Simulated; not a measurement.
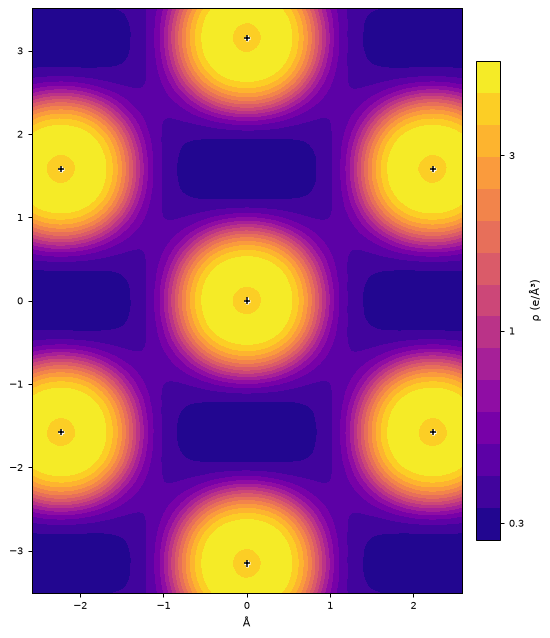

The valence electron density on a plane through atoms (crosses mark nuclei in the plane).

All numbers below come from an electronic-structure code, DFT PBEsol, scalar-relativistic, plane waves, PAW.

Candidates:
A. ZnO, a = 3.17 Å, b = 3.17 Å, c = 5.32 Å, α = 90.00°, β = 90.00°, γ = 120.00°. Space group P6₃mc; a structure from a database of computed crystals, not necessarily the ambient phase; changed on purpose from its base cell (biaxial strain in the a-b plane, c and atoms relaxed: -2.0 %); computed pressure about 3 GPa in this cell.
B. W, a = 4.46 Å, b = 4.46 Å, c = 4.46 Å, α = 60.00°, β = 60.00°, γ = 60.00°. Space group Im-3m; a cell that goes back to a database of computed crystals (as listed there, or changed since), not necessarily the ambient phase.

**Which candidate gave the map?**

Candidate B: W on the (11̄0) plane of the calculation cell, which holds W. W–W (2.73 Å): ρ is about 0.42 e/Å³ halfway.

Run times: of two timed runs behind this (PBEsol cell relaxation; inputs of 4 atoms), the shorter needed 18 s of wall time and the longer 58 s, on one thread of Arm Neoverse V1. The hosts were shared with other jobs. The program was a development build.
